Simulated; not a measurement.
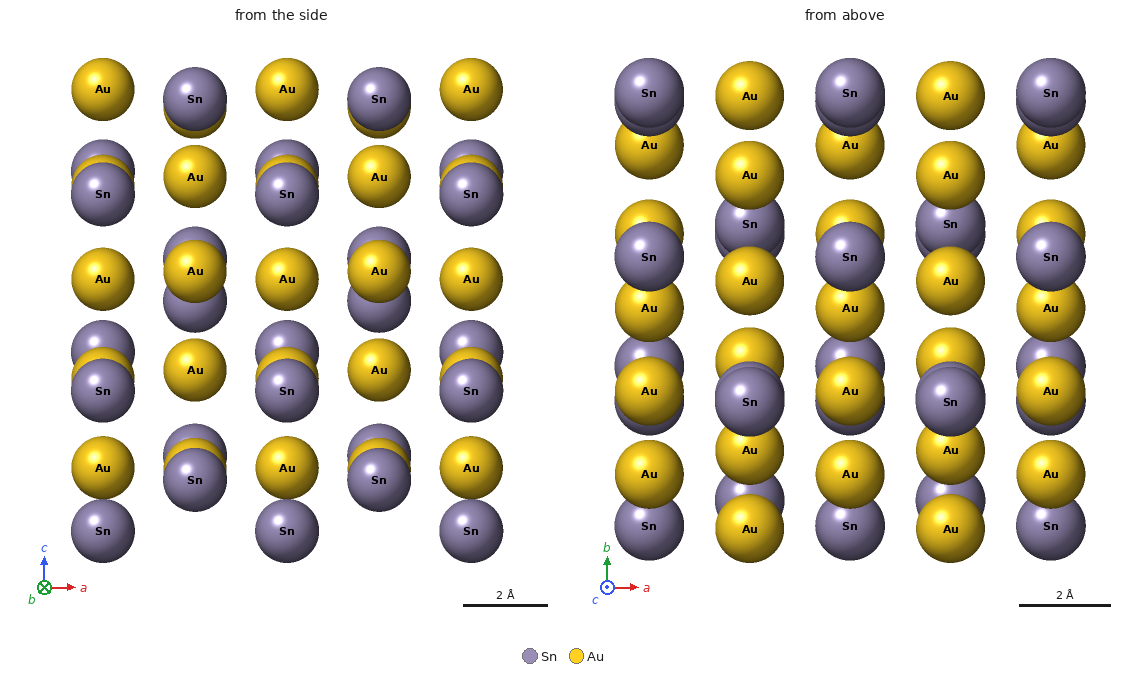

A spheres-only picture of a periodic slab, seen from the side and from above. The surface normal points up in side views; the vacuum is left out. 2×1 cells are drawn in the plane, with atoms at the edges repeated.

The cell holds 10 Sn, 10 Au. The slab was cut from bulk SnAu (P6_3/mmc).

What height do the atoms span?

About 11 Å from the lowest to the highest atom.

Name the surface by its Miller indices.

(1 0 2).

Setup: DFT PBE, scalar-relativistic, plane waves, PAW; wavefunction cutoff 420 eV, the zone sampled with 8×4×1 points, Gaussian smearing of 0.1 eV, no spin polarisation.

Predict the work functions of both surfaces.

4.61 eV at the top and 4.18 eV at the bottom.

Provenance: a structure based on an entry of the Crystallography Open Database, from which, or from its relaxed cell, a slab was cut. The atoms were relaxed in a fixed cell with DFT PBE, scalar-relativistic, plane waves, PAW.

Run time: the PBE relaxation behind this (20 atoms in its input) took 14 min of wall time on 4 threads of Intel Xeon Platinum 8488C (Sapphire Rapids), with a peak memory of 5.1 GiB. The host was shared, so the time is rough. The program was a development build.
